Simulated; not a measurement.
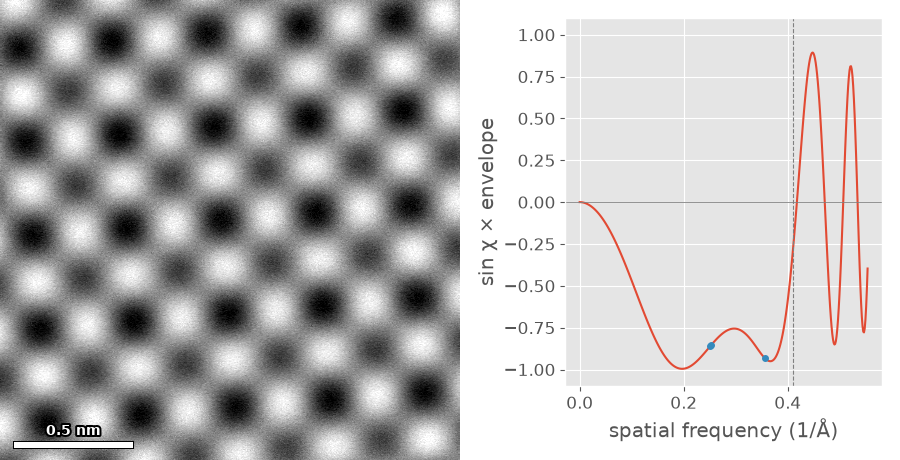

HRTEM-like image of BaTiO₃ (P4mm, No. 99) along [100]. Simulated in the weak-phase-object approximation with neutral-atom potentials: 200 kV, Cs = 1.20 mm, defocus −658 Å (negative is underfocus), defocus spread 30 Å, aperture 0.41 1/Å. Shot noise and a slight drift were added. Atomic positions: the geometry relaxed (final pressure about 8.7 GPa) with DFT, PAW plane waves, pbe+U.

The plot gives the contrast transfer function, the aperture (dashed) and the crystal's spatial frequencies that carry visible contrast (dots).

### What point resolution do these settings give, and which lattice spacings pass?

About 2.4 Å (0.66 |Cs|^(1/4) λ^(3/4) with λ = 0.0251 Å). The spacings that carry visible contrast are {001} at 3.98 Å, {100} at 3.95 Å, {101} at 2.81 Å. Columns 1.90 Å apart are closer than that and merge.

### Do the atom columns appear dark or bright, and why?

Dark. With positive Cs and underfocus sin χ is negative over the pass band, so the strongest columns (Ba) come out darker than the background.

Run time: the run behind this (10 atoms in its input) took 2.2 min on 2 threads (processor not recorded). Launch command: `dft run input.yaml --threads 2 --pin off --max-ram 2560MiB --backend cpu --events-out ev --progress --plain --runs-dir out`. The program was a development build.
